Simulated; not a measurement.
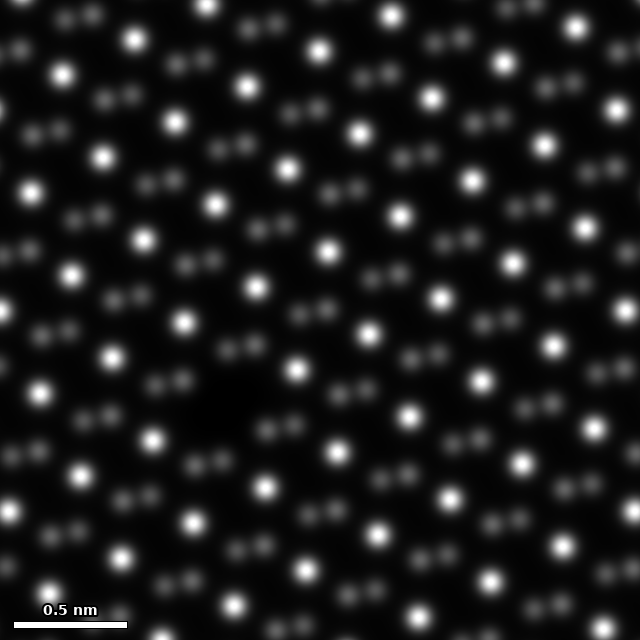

Z-contrast image of CeCuGeH (P-3m1, No. 164) along [100]. Simulation: incoherent imaging, intensity Z^1.7 per atom, probe width 0.86 Å, thin sample. The probe carries 25 % of its weight in a tail 2.5 times as wide.

The sample is 1 repeat (4.1 Å) thick. One point defect was put into the perfect crystal, without relaxing the atoms around it. Brightness is counted from the darkest point of the image. Host structure: the end point of a relaxation with the program, DFT PBEsol, scalar-relativistic, plane waves, PAW.

Question: Where is the defect (in Å from the left and the top edge), and what does its contrast suggest?

Answer: At about 10 Å from the left and 18 Å from the top. The column has all but vanished there, which points to a vacancy or a much lighter atom. The column holds 1 atom (Ce) through the sample, and one Ce atom is missing, so its peak vanishes.

The PBEsol cell relaxation behind this (8 atoms in its input) took 1.8 min of wall time on 8 threads (processor not recorded). The command was `dft run input.yaml --threads 8 --pin off --max-ram 12288MiB --backend cpu --events-out ev --progress --plain --runs-dir out`. The program was a development build.
